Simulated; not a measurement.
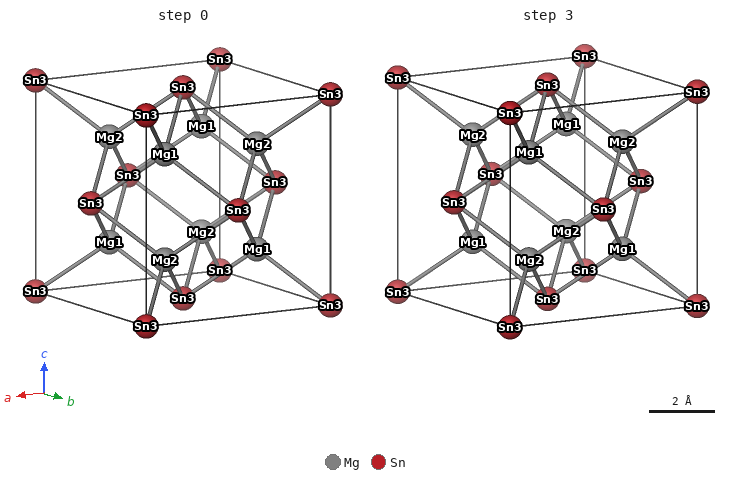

The structure of crystalline Mg$_{2}$Sn (a generated structure, set up in Fm-3m) before (left) and after (right) a relaxation, at one scale.

Style: ball-and-stick. Shown: the conventional cell (4 times the calculation's cell), from a free direction. Lengths and directions refer to the drawn axes.

Case: Ca → Mg, Si → Sn on all its sites, cell and atoms relaxed.

Computed with DFT PBE, scalar-relativistic, plane waves, PAW. Set-up: plane-wave cutoff 420 eV; k-point mesh 12 × 12 × 12; occupations gaussian; smearing width 0.1 eV; no spin polarisation; cell and atoms relaxed; force threshold 0.01 eV/Å; at most 60 steps.

What changed between the two?

Over 2 accepted moves (3 points after the start) the energy falls by 7.1 meV per atom. All forces vanish by symmetry, so only the cell relaxes. Pressure: 2.02 GPa at the start and −0.02 GPa at the end. At 1 point the geometry stayed and the basis and grid were re-selected for the new cell (energy shift of 0.1 meV per atom at most each time). No atom moves by more than 0.005 Å relative to the cell. The drawn cell changes as follows: a = b = c 6.714 → 6.817 Å (+1.5 %); the volume changes by +4.7 %. Among the contacts that change: Mg1–Sn3 2.907 → 2.952 Å. The space group stays Fm-3m (No. 225). The run took about 23 core-seconds on a shared host.
